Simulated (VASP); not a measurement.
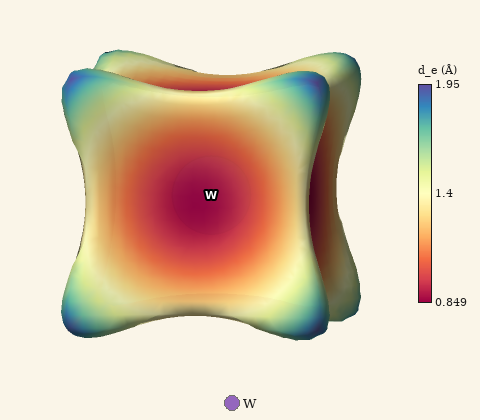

Hirshfeld surface computed for one W atom in WO₃ in space group Pm-3m, coloured by d_e.

The surface is where the fragment's share of the procrystal density (the sum of the densities of spherically averaged neutral Hartree-Fock atoms) equals one half. d_i and d_e are the distances from the surface to the nearest nucleus inside and outside. From Rb on the atoms have core potentials, so only their outer electrons count.

Source of the atomic positions: a cell listed in the Materials Project, as set up for an electronic-structure calculation.

```cif
data_structure
_symmetry_space_group_name_H-M 'Pm-3m'
_symmetry_Int_Tables_number 221
_cell_length_a 3.8062
_cell_length_b 3.8062
_cell_length_c 3.8062
_cell_angle_alpha 90.000
_cell_angle_beta 90.000
_cell_angle_gamma 90.000
_cell_volume 55.14
loop_
_atom_site_label
_atom_site_type_symbol
_atom_site_symmetry_multiplicity
_atom_site_Wyckoff_symbol
_atom_site_fract_x
_atom_site_fract_y
_atom_site_fract_z
_atom_site_occupancy
W1 W 1 a 0.00000 0.00000 0.00000 1
O1 O 3 d 0.50000 0.00000 0.00000 1
```

What is the shortest distance from the fragment to an atom outside it?

Answer. W–O, 1.90 Å.

How is the surface shared among contacts (nearest atom inside ··· nearest atom outside)?

Answer. W···O 100 %. The surface faces 6 neighbours with more than 2 % of its area each: 6 O.

Give the size and shape of the surface.

Answer. It encloses about 13.9 Å³, has an area of about 40 Å² and a globularity of 0.70 (1 for a sphere).

The PBE single point behind this (4 atoms in its input) took 12 s of wall time on one MPI rank of AMD EPYC 9R45 (Zen 5). The command was `mpirun -np 1 vasp_std > vasp.out`. The host was shared with other jobs, which can slow a run.
